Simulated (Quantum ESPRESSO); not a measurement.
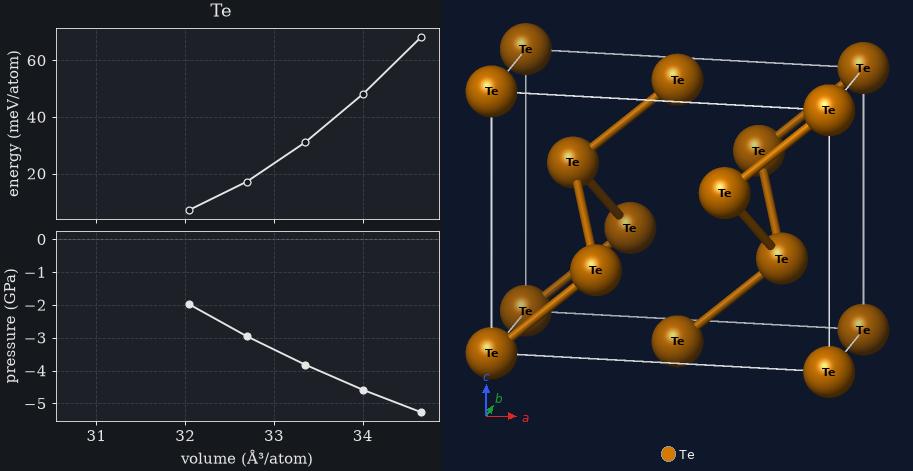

Plotted: energy and pressure against volume for Te, space group C2/m (No. 12). The conventional cell is drawn beside the plot.

Cell as given: a = 4.383 Å, b = 4.383 Å, c = 5.977 Å, α = 90.79°, β = 90.79°, γ = 58.70°; 3 atoms.

Calculation (Quantum ESPRESSO 7.5): plane-wave DFT, no spin polarisation; energies at scaled volumes of the given cell, shape and fractions fixed, counted from the fit's minimum, third-order Birch-Murnaghan fit. Level: LDA.

k mesh 7×7×5; occupations Fermi–Dirac; smearing width 0.05 eV; potentials GBRV 1.5 LDA; wave cutoff 612.3 eV; density cutoff 4898 eV.

The points at volume 30.73 Å³/atom and 31.39 Å³/atom are left out of the plot. What values does the calculation give there?

```csv
volume (Å³/atom),energy (meV/atom),pressure (GPa)
30.73,0.21,0.35
31.39,1.29,-0.89
```

Caveats: the atomic fractions, and in a volume scan the shape, are frozen while scaling, which makes layered, chain and framework solids too stiff.

Time and hardware: the LDA equation of state behind this (3 atoms in its input) took 3.1 min of wall time on 2 MPI ranks of Arm Neoverse V2. The command was `OMP_NUM_THREADS=1 mpirun -n 2 pw.x -nk 2 -in pw.in > pw.out`. The host was shared with other jobs, which can slow a run.
